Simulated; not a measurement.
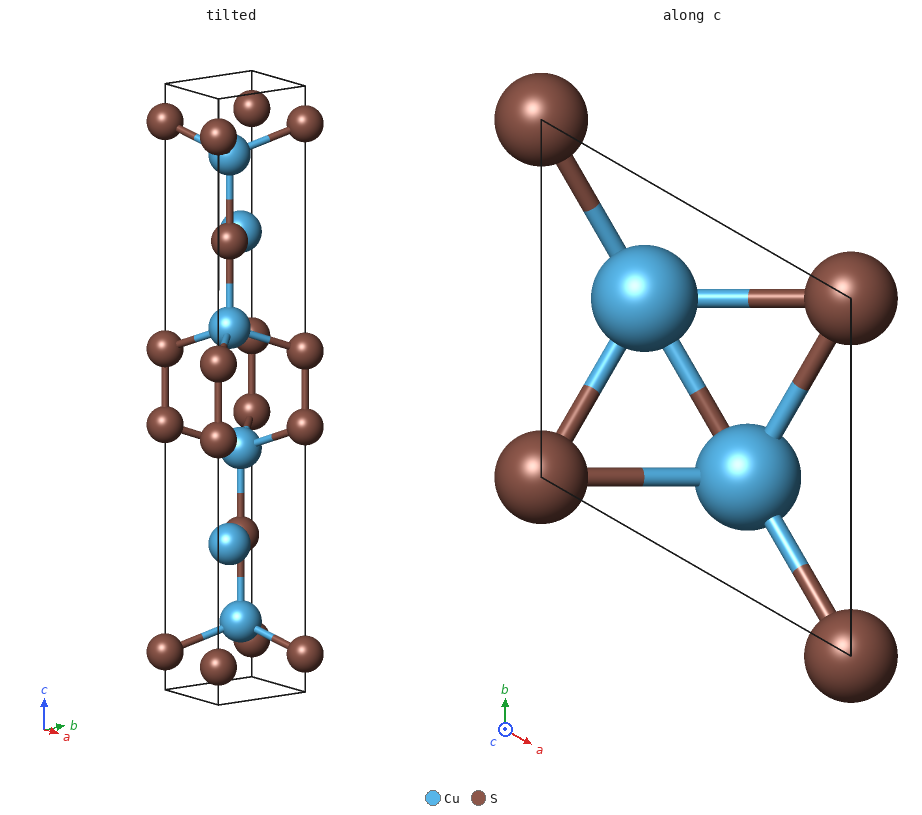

An orthographic ball-and-stick view of the structure, slightly off an axis and along the c axis. The parallelepiped is the conventional unit cell.

Connected in the drawing: Cu–S up to 2.89 Å, S–S up to 2.44 Å (cut-off distances).

### Work out the formula from the picture.

CuS. The cell holds 6 Cu, 6 S, counting shared atoms by their share.

### What lattice type does the structure have?

Primitive hexagonal.

### Give the space group.

P6_3/mmc (No. 194), with Cu on 4f, Cu on 2d, S on 4e and S on 2c.

### What kind of network do the bonds form?

The bonds build a three-dimensional framework.

The picture shows a structure as deposited in the Crystallography Open Database, scaled to 97.2 % of the listed volume; the geometry isn't optimised. It went into a calculation with the program.

At this level of theory the cell isn't at rest (compressed, at 6 GPa), so its distances can differ from those at equilibrium, the more so the softer the solid.

The run behind this (12 atoms in its input) took 3 min of wall time on one thread (processor not recorded). The program was a development build.
